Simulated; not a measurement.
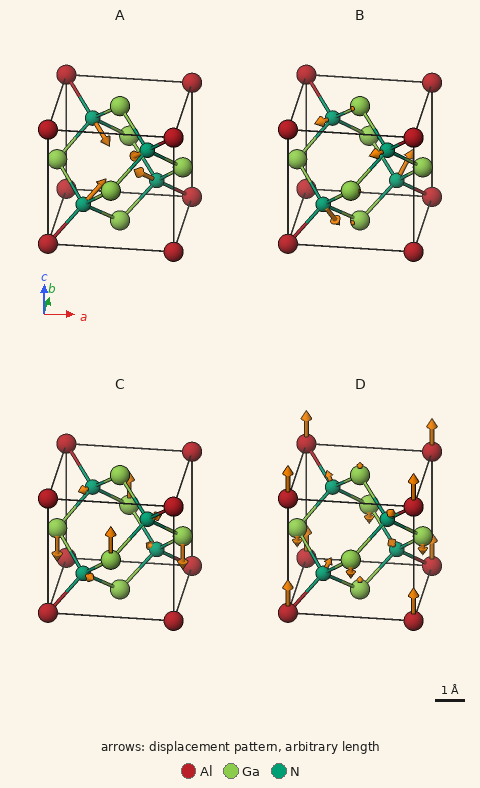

Four optical modes of a crystal of AlGa$_{3}$N$_{4}$ at the zone centre, in no order (one member of each degenerate set). Displacements are drawn as orange arrows; their common scale and sign are arbitrary. Style: ball-and-stick. Shown: the cell of the calculation, from a free direction.

Level of theory: DFT r2SCAN, scalar-relativistic, plane waves, PAW. Settings: plane-wave cutoff 500 eV; k-point mesh 6 × 6 × 6; occupations gaussian; smearing width 0.05 eV; no spin polarisation.

Frequencies are those without the non-analytic (LO–TO) term.

> Order them from the lowest to the highest frequency (imaginary ones first).

C (196 cm⁻¹), D (420 cm⁻¹), B (607 cm⁻¹), A (712 cm⁻¹). C, T₁: The Al atoms stay at rest; atoms of one kind move against one another, with no net shift of any sublattice; it mainly bends the Al–N, Ga–N bonds; the kinetic energy is shared as Ga 93 %, N 7 %. D, T₂: The kinetic energy is shared as Ga 46 %, Al 40 %, N 14 %. B, T₁: The Al atoms stay at rest; atoms of one kind move against one another, with no net shift of any sublattice; it stretches the Ga–N bonds (1.95 Å); the kinetic energy is shared as N 93 %, Ga 7 %. A, A₁: The Al and Ga atoms stay at rest; atoms of one kind move against one another, with no net shift of their sublattice; it stretches short Al–N bonds (1.89 Å).

Timing: a run of the r2SCAN phonon calculation behind this needed 2.9 min of wall time on 2 threads of Arm Neoverse V1, with a peak memory of 1.1 GiB. Launch command: `dft run input.yaml --threads 2 --pin off --max-ram 5120MiB --backend cpu --events-out ev --progress --plain --runs-dir out`. The host was shared, so the time is rough. The program was a development build.
